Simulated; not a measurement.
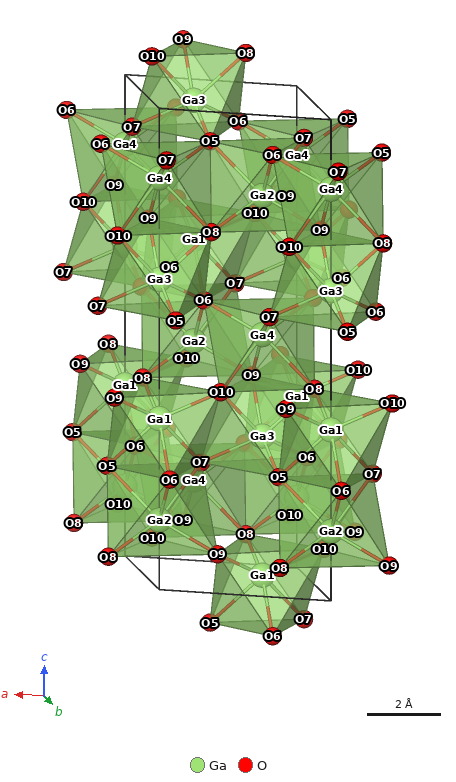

**Figure 1.** The structure as given in the input (polyhedral view of the cell 3 times as large as that of the calculation, set on its symmetry axes, seen at an oblique angle; polyhedra are completed across the faces of the cell; atoms are numbered from 1 in the order of the input).

**Ga2O3: one change and its effect**

System: Ga2O3 (R-3c, 10 atoms in the cell).
Method of the first run: DFT, HSE06, plane waves, PAW, no spin polarisation.

The structure derives from an entry of the Crystallography Open Database. The geometry comes from this level: r2SCAN. Text and figures count atoms from 1; the logs count them from 0 in places.

**Input file, the first run**
```yaml
crystal:
  lattice:
    - [2.4922622641, 1.438908289, 4.4806364994]
    - [-2.4922622641, 1.438908289, 4.4806364994]
    - [0.0, -2.8778165781, 4.4806364994]
  atoms:
    - { symbol: Ga, position: [0.3554263352, 0.3554263352, 0.3554263352] }
    - { symbol: Ga, position: [0.1445736648, 0.1445736648, 0.1445736648] }
    - { symbol: Ga, position: [0.6445736648, 0.6445736648, 0.6445736648] }
    - { symbol: Ga, position: [0.8554263352, 0.8554263352, 0.8554263352] }
    - { symbol: O, position: [0.5536335029, 0.9463664971, 0.25] }
    - { symbol: O, position: [0.25, 0.5536335029, 0.9463664971] }
    - { symbol: O, position: [0.9463664971, 0.25, 0.5536335029] }
    - { symbol: O, position: [0.4463664971, 0.0536335029, 0.75] }
    - { symbol: O, position: [0.75, 0.4463664971, 0.0536335029] }
    - { symbol: O, position: [0.0536335029, 0.75, 0.4463664971] }
kpoints:
  mp_grid: { grid: [4, 4, 4] }
  band_path:
    path:
      - [0.0, 0.0, 0.0]
      - [0.5, 0.5, 0.5]
      - [0.7645797172, 0.2354202828, 0.5]
      - [0.5, -0.2354202828, 0.2354202828]
      - [0.5, 0.0, 0.0]
      - [0.3677101414, -0.3677101414, 0.0]
      - [0.6322898586, 0.0, 0.3677101414]
      - [0.5, 0.0, 0.5]
      - [0.0, 0.166667, -0.166667]
    npoints: 1
hamiltonian:
  xc: hse06
scf:
  occupations: { method: fixed }
  n_extra_bands: 6
output:
  forces: true
  stress: true
  eigenvalues: true
```

Command:
```bash
dft run input.yaml --threads 4 --pin off --max-ram 9216MiB --backend cpu --events-out ev --progress --plain --runs-dir out
```

Hardware: 4 threads of Arm Neoverse V2, 24 GiB of memory available, shared host.

**Output, shortened to warnings, some set-up lines, iterations and results (the first run)**
```
Warning: output.stress: scf.convergence.dr2_threshold = 1e-7 eV (the SCF's general default) is looser than the 1e-9 eV advised for a printed stress (1e-10 eV for each atom of the cell: 10). What an SCF threshold leaves in a stress goes as its square root, and in the free energy as the threshold itself, and one threshold admits the most on a small cell: of the crystals measured, under no hybrid …
Warning: output.stress: scf.exx.energy_threshold = 1e-6 eV is looser than the 1e-7 eV advised for a stress under a hybrid functional (1e-8 eV for each atom of the cell: 10). Every SCF of the exchange loop can meet its threshold on dr2 while the loop round them stops early: no threshold on dr2 bounds what that leaves in the stress. Set scf.exx.energy_threshold to 1e-7 eV or tighter. The threshold …
Basis set: ecut = 420 eV, 1887 PW (Γ), exchange–correlation on 72×72×72 points (8 copies of the dense FFT grid, shifted against one another)
Symmetry: 12 space group operations
k-points: 13 of 64
Initial density: superposition of atomic densities (neutral atoms: chi_scale 0, normalization atom), corrected by the library's trained network
[...]
SCF iter   1: F=—  HF=-18539.715606 eV  |F-HF|=—  |Δ(HF+E_count)|=         —  Δρ=1.14e-3  dr2=3.67e-4  ethr=1.77e-3  ⟨swp⟩=2.0  Hψ=4336  notcnv=0
SCF iter   2: F=-18539.717084 eV  HF=-18539.716764 eV  |F-HF|=3.20e-4  |Δ(HF+E_count)|=   1.16e-3  Δρ=5.68e-4  dr2=8.07e-5  ethr=4.17e-7  ⟨swp⟩=5.4  Hψ=2648  notcnv=0  defer=1
SCF 1 stopped early in 2 iterations: F = -18539.717084 eV  dr2 = 8.07e-5
SCF iter   1: F=—  HF=-18541.167708 eV  |F-HF|=—  |Δ(HF+E_count)|=         —  Δρ=1.78e-2  dr2=1.21e-1  ethr=9.17e-7  ⟨swp⟩=7.4  Hψ=3507  notcnv=0
SCF iter   2: F=—  HF=-18541.116211 eV  |F-HF|=—  |Δ(HF+E_count)|=   5.15e-2  Δρ=6.02e-3  dr2=1.67e-2  ethr=9.17e-7  ⟨swp⟩=4.0  Hψ=2728  notcnv=0
[... 7 lines ...]
SCF iter   2: F=—  HF=-18541.159721 eV  |F-HF|=—  |Δ(HF+E_count)|=   1.03e-5  Δρ=2.43e-5  dr2=2.78e-7  ethr=2.36e-9  ⟨swp⟩=4.7  Hψ=2715  notcnv=0
SCF iter   3: F=—  HF=-18541.159721 eV  |F-HF|=—  |Δ(HF+E_count)|=   1.18e-8  Δρ=8.93e-6  dr2=5.79e-8  ethr=2.04e-10  ⟨swp⟩=3.0  Hψ=1766  notcnv=0
SCF iter   4: F=—  HF=-18541.159721 eV  |F-HF|=—  |Δ(HF+E_count)|=   3.67e-7  Δρ=6.67e-6  dr2=2.34e-8  ethr=1.91e-11  ⟨swp⟩=5.0  Hψ=2431  notcnv=0  defer=1
SCF iter   5: F=-18541.159721 eV  HF=-18541.159721 eV  |F-HF|=3.64e-12  |Δ(HF+E_count)|=   8.04e-9  Δρ=1.69e-7  dr2=2.12e-10  ethr=1.91e-11  ⟨swp⟩=3.1  Hψ=1809  notcnv=0
SCF 3 converged in 5 iterations: F = -18541.159721 eV  dr2 = 2.12e-10
  Residual-converged pass: ⟨swp⟩=2.8  Hψ=1808  notcnv=0  max |occ|·‖R‖ = 9.7e-7 eV (tolerance 9.9e-7 eV)  dr2=2.09e-10  dr2_onsite=6.60e-13  max |Δocc| = 0.0e0
hybrid outer 2: dexx = +3.394e-6 eV, tail = 6.87e-8 eV, Δε = 2.52e-3 eV (about 5.44e-5 eV left of the loop's levels), ΔF = 1.29e-3 eV/Å (tail 4.00e-4)
NSCF: frozen V_eff on 9 k-points
hybrid SCF converged: 2 outer / 12 inner (+2 warm-up), last move |dexx| = 3.39e-6 eV, tail = 6.87e-8 eV
Stability not checked: this state was not tested for a lower state beside it, because the functional holds exact exchange (a hybrid, or Hartree-Fock), whose exchange loop this test does not read (fock_operator; see scf.lower_state_search)
Free energy (F): -18541.159720 eV
Frozen-core exchange: fock
Harris-Foulkes:  -18541.159720 eV  (|F-HF|=3.64e-12)
Internal energy: -18541.159720 eV  (E = F + TS)
E sigma→0 (E₀):  -18541.159720 eV
Fermi energy:    7.951535 eV
--- Per-component energies (eV) ---
  E_band       = -194.217255
  E_kinetic    = 1527.412114
  E_local      = -8523.017753  (includes V_loc(G=0)·N_el)
  E_nonlocal   = 2023.079150
  E_hartree    = 3868.995181
  E_xc         = -571.909282
  E_vxc        = -630.315821  (∫ρ·V_xc dr)
  E_exx        = -311.903120  (= α·E_x^exact, valence–valence)
  E_paw        = -8786.279028  (= ΣΔE_a)
  E_vpaw       = -1705.572654  (= ΣTr[D̂ρ^β])
  E_aug_tail   = 0.014544  (compensation charges beyond the density's cutoff)
  E_ewald      = -7767.840543
  E_core_change = 0.289025  (= ΣΔE_core)
  E_smearing   = -0.000000  (= −TS)
  E_closure    = -0.000008  (closes the sum)
  Σ components = -18541.159720   (vs F -18541.159720, Δ=0.00e0)
--- Forces (eV/Å), atoms counted from 1 ---
  atom   1  Ga    -0.00000000     0.00000000    -0.00857524
  atom   2  Ga     0.00000000    -0.00000000     0.00857524
  atom   3  Ga     0.00000000    -0.00000000     0.00857524
  atom   4  Ga    -0.00000000     0.00000000    -0.00857524
  atom   5  O     -0.00372223     0.00000000     0.00000000
  atom   6  O      0.00186111    -0.00322354    -0.00000000
  atom   7  O      0.00186111     0.00322354     0.00000000
  atom   8  O      0.00372223    -0.00000000    -0.00000000
  atom   9  O     -0.00186111     0.00322354     0.00000000
  atom  10  O     -0.00186111    -0.00322354    -0.00000000
  max |Σ_I F_I| component: 6.51e-18 eV/Å
--- Stress (GPa, compression-positive) ---
       -0.390510       0.000000      -0.000000
        0.000000      -0.390510      -0.000000
       -0.000000      -0.000000      -0.224946
  P = ⅓ Tr σ = -0.3353 GPa (-3.353 kbar)
```

The second run used a changed input.

**The two runs side by side**

| quantity | the first run | the second run |
| --- | --- | --- |
| outcome | converged | converged |
| free energy per atom (eV) | −1854.1160 | −1857.4952 |
| gap on the mesh (eV) | 4.67 | 4.50 |
| pressure (GPa) | −0.34 | −2.45 |
| largest force (eV/Å) | 0.009 | 0.016 |
| SCF iterations | 14 | 16 |
| irreducible k-points | 13 | 13 |
| plane waves at Γ | 1887 | 2429 |
| wall time (shared host) | 86 s | 2 min |

Which change of the input explains these differences?

The change (lines with − go, lines with + come):
```diff
-  xc: hse06
+  xc: r2scanh
```

The total energies belong to different methods, so their difference says nothing on which is more stable or more accurate. The gap on the mesh goes from 4.67 to 4.50 eV. The pressure goes from −0.34 to −2.45 GPa. The functional changes from HSE06 to r2scanh. The SCF takes 16 iterations against 14. The default cutoff goes from 420 to 500 eV with the change. The plane waves at Γ go from 1887 to 2429.

**Output, shortened to warnings, some set-up lines, iterations and results (the second run)**
```
Warning: output.stress: scf.convergence.dr2_threshold = 1e-7 eV (the SCF's general default) is looser than the 1e-9 eV advised for a printed stress (1e-10 eV for each atom of the cell: 10). What an SCF threshold leaves in a stress goes as its square root, and in the free energy as the threshold itself, and one threshold admits the most on a small cell: of the crystals measured, under no hybrid …
Warning: output.stress: scf.exx.energy_threshold = 1e-6 eV is looser than the 1e-7 eV advised for a stress under a hybrid functional (1e-8 eV for each atom of the cell: 10). Every SCF of the exchange loop can meet its threshold on dr2 while the loop round them stops early: no threshold on dr2 bounds what that leaves in the stress. Set scf.exx.energy_threshold to 1e-7 eV or tighter. The threshold …
Basis set: ecut = 500 eV, 2429 PW (Γ), exchange–correlation on 160×160×160 points (64 copies of the dense FFT grid, shifted against one another)
Symmetry: 12 space group operations
k-points: 13 of 64
Initial density: superposition of atomic densities (neutral atoms: chi_scale 0, normalization atom), corrected by the library's trained network
[...]
SCF iter   1: F=—  HF=-18577.470121 eV  |F-HF|=—  |Δ(HF+E_count)|=         —  Δρ=1.48e-2  dr2=9.55e-2  dr2_τ=3.95e-1  ethr=1.77e-3  ⟨swp⟩=6.8  Hψ=2942  notcnv=0
SCF iter   2: F=—  HF=-18577.671777 eV  |F-HF|=—  |Δ(HF+E_count)|=   2.02e-1  Δρ=6.14e-3  dr2=1.26e-2  dr2_τ=1.73e-3  ethr=1.09e-4  ⟨swp⟩=4.5  Hψ=2147  notcnv=0  defer=1
SCF iter   3: F=—  HF=-18577.673812 eV  |F-HF|=—  |Δ(HF+E_count)|=   2.04e-3  Δρ=2.70e-3  dr2=2.17e-3  dr2_τ=1.68e-4  ethr=1.43e-5  ⟨swp⟩=2.5  Hψ=1437  notcnv=0  defer=1
SCF iter   4: F=-18577.674256 eV  HF=-18577.674301 eV  |F-HF|=4.50e-5  |Δ(HF+E_count)|=   4.89e-4  Δρ=5.27e-4  dr2=1.37e-4  dr2_τ=1.98e-5  ethr=1.62e-7  ⟨swp⟩=2.4  Hψ=3377  …
SCF 1 stopped early in 4 iterations: F = -18577.674256 eV  dr2 = 1.37e-4
[... 9 lines ...]
SCF iter   1: F=—  HF=-18574.952461 eV  |F-HF|=—  |Δ(HF+E_count)|=         —  Δρ=8.82e-6  dr2=5.04e-8  dr2_τ=1.17e-8  ethr=1.71e-8  ⟨swp⟩=3.2  Hψ=1514  notcnv=0
SCF iter   2: F=—  HF=-18574.952461 eV  |F-HF|=—  |Δ(HF+E_count)|=   1.25e-7  Δρ=4.07e-6  dr2=1.89e-8  dr2_τ=1.26e-9  ethr=4.97e-11  ⟨swp⟩=5.1  Hψ=2702  notcnv=0  defer=1
SCF iter   3: F=—  HF=-18574.952461 eV  |F-HF|=—  |Δ(HF+E_count)|=   3.14e-9  Δρ=6.16e-7  dr2=2.73e-9  dr2_τ=6.30e-11  ethr=1.40e-11  ⟨swp⟩=3.3  Hψ=1693  notcnv=0
SCF iter   4: F=-18574.952461 eV  HF=-18574.952461 eV  |F-HF|=1.49e-9  |Δ(HF+E_count)|=   4.24e-8  Δρ=1.71e-6  dr2=2.03e-9  dr2_τ=1.49e-10  ethr=1.00e-12  ⟨swp⟩=5.0  Hψ=2630  …
SCF 3 converged in 4 iterations: F = -18574.952461 eV  dr2 = 2.03e-9
  Residual-converged pass: ⟨swp⟩=2.0  Hψ=1179  notcnv=0  max |occ|·‖R‖ = 9.6e-7 eV (tolerance 9.9e-7 eV)  dr2=2.03e-9  dr2_τ=1.48e-10  dr2_onsite=2.21e-10  max |Δocc| = 0.0e0
hybrid outer 2: dexx = +3.894e-8 eV, tail = 5.01e-9 eV, Δε = 3.00e-4 eV (about 1.40e-5 eV left of the loop's levels), ΔF = 1.95e-4 eV/Å (tail 1.15e-4)
NSCF: frozen V_eff on 9 k-points
hybrid SCF converged: 2 outer / 12 inner (+4 warm-up), last move |dexx| = 3.89e-8 eV, tail = 5.01e-9 eV
Stability not checked: this state was not tested for a lower state beside it, because the functional holds exact exchange (a hybrid, or Hartree-Fock), whose exchange loop this test does not read (fock_operator; see scf.lower_state_search)
Free energy (F): -18574.952461 eV
Frozen-core exchange: fock
Harris-Foulkes:  -18574.952461 eV  (|F-HF|=1.49e-9)
Internal energy: -18574.952461 eV  (E = F + TS)
E sigma→0 (E₀):  -18574.952461 eV
Fermi energy:    8.163568 eV
--- Per-component energies (eV) ---
  E_band       = -138.042387
  E_kinetic    = 1528.679473
  E_local      = -8531.248357  (includes V_loc(G=0)·N_el)
  E_nonlocal   = 2032.798697
  E_hartree    = 3872.046674
  E_xc         = -622.333350
  E_vxc        = -779.873605  (∫ρ·V_xc dr)
  E_exx        = -139.511130  (= α·E_x^exact, valence–valence)
  E_paw        = -8945.159100  (= ΣΔE_a)
  E_vpaw       = -1897.159915  (= ΣTr[D̂ρ^β])
  E_aug_tail   = 0.005829  (compensation charges beyond the density's cutoff)
  E_vtau       = 43.681950  (kinetic-family band-sum trace: ∫τ·v_τ [+ j·A + Jᵃ·Aᵃ] dr)
  E_ewald      = -7767.840543
  E_core_change = -2.390653  (= ΣΔE_core)
  E_smearing   = -0.000000  (= −TS)
  E_closure    = 0.000000  (closes the sum)
  Σ components = -18574.952461   (vs F -18574.952461, Δ=0.00e0)
--- Forces (eV/Å), atoms counted from 1 ---
  atom   1  Ga    -0.00000000     0.00000000    -0.01586662
  atom   2  Ga    -0.00000000    -0.00000000     0.01586662
  atom   3  Ga     0.00000000    -0.00000000     0.01586662
  atom   4  Ga    -0.00000000     0.00000000    -0.01586662
  atom   5  O      0.00629589     0.00000000     0.00000000
  atom   6  O     -0.00314795     0.00545240     0.00000000
  atom   7  O     -0.00314795    -0.00545240    -0.00000000
  atom   8  O     -0.00629589    -0.00000000    -0.00000000
  atom   9  O      0.00314795    -0.00545240    -0.00000000
  atom  10  O      0.00314795     0.00545240     0.00000000
  max |Σ_I F_I| component: 4.77e-18 eV/Å
--- Stress (GPa, compression-positive) ---
       -2.564275       0.000000      -0.000000
        0.000000      -2.564275      -0.000000
       -0.000000      -0.000000      -2.222894
  P = ⅓ Tr σ = -2.4505 GPa (-24.505 kbar)
```

For both runs: Warnings: the exchange loop's threshold is looser than advised for the stress; the SCF threshold is looser than advised for the printed stress.
